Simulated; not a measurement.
This input was run:

```
crystal:
  lattice:
    - [1.5667288592, 0.9045513286, 5.9589012123]
    - [-1.5667288592, 0.9045513286, 5.9589012123]
    - [0.0, -1.8091026572, 5.9589012123]
  atoms:
    - { symbol: Mo, position: [0.0, 0.0, 0.0] }
    - { symbol: S, position: [0.7563304603, 0.7563304603, 0.7563304603] }
    - { symbol: S, position: [0.2436695397, 0.2436695397, 0.2436695397] }
basis:
  ecutwfc: 420
kpoints:
  mp_grid: { grid: [18, 18, 18] }
  band_path:
    path:
      - [[0.0, 0.0, 0.0], [0.5, 0.5, 0.5], [0.81797151, 0.18202849, 0.5]]
      - [[0.5, -0.18202849, 0.18202849], [0.5, 0.0, 0.0], [0.0, 0.0, 0.0], [0.34101425, -0.34101425, 0.0]]
      - [[0.65898575, 0.0, 0.34101425], [0.5, 0.0, 0.5], [0.0, 0.0, 0.0]]
    npoints: 14
hamiltonian:
  xc: pbe
  dispersion: d3bj
scf:
  occupations: { method: gaussian, width: 0.1 }
  n_extra_bands: 7
output:
  forces: true
  stress: true
  eigenvalues: true
  populations: true
  dos: { projected: true, de: 0.02, nscf_kmesh: { grid: [27, 27, 27] } }
  bader: true
  write_density: true
  write_potential: true
  elf: true
  volumetric_format: npy
```

Launched with:
```bash
dft run input.yaml --threads 1 --pin off --max-ram 2560MiB --backend cpu --events-out ev --progress --plain --runs-dir out
```

What does the calculation give for the electronic structure? The path is Γ–T–H2|H0–L–Γ–S0|S2–F–Γ.

A metal: 3 bands cross the Fermi level along this path. The last band that the electron count would fill rises to 0.34 eV above the Fermi level between H0 and L, leaving holes there, and the next band dips to 0.34 eV below it between T and H2, holding electrons: an overlap of 0.68 eV. At Γ the nearest levels lie 0.81 eV below and 0.06 eV above the Fermi level.

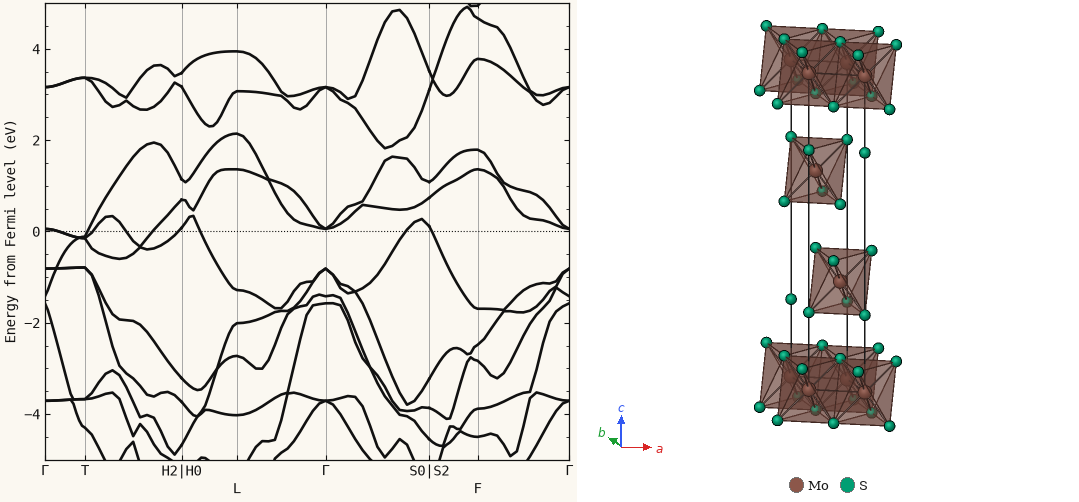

Band structure, beside the structure. Energies are counted from the Fermi level.

A run of the PBE+D3(BJ) single point behind this (3 atoms in its input) took 2.2 min (wall time) on one thread of Intel Xeon Platinum 8259CL (Skylake/Cascade Lake). The host was shared, and the program was a development build.
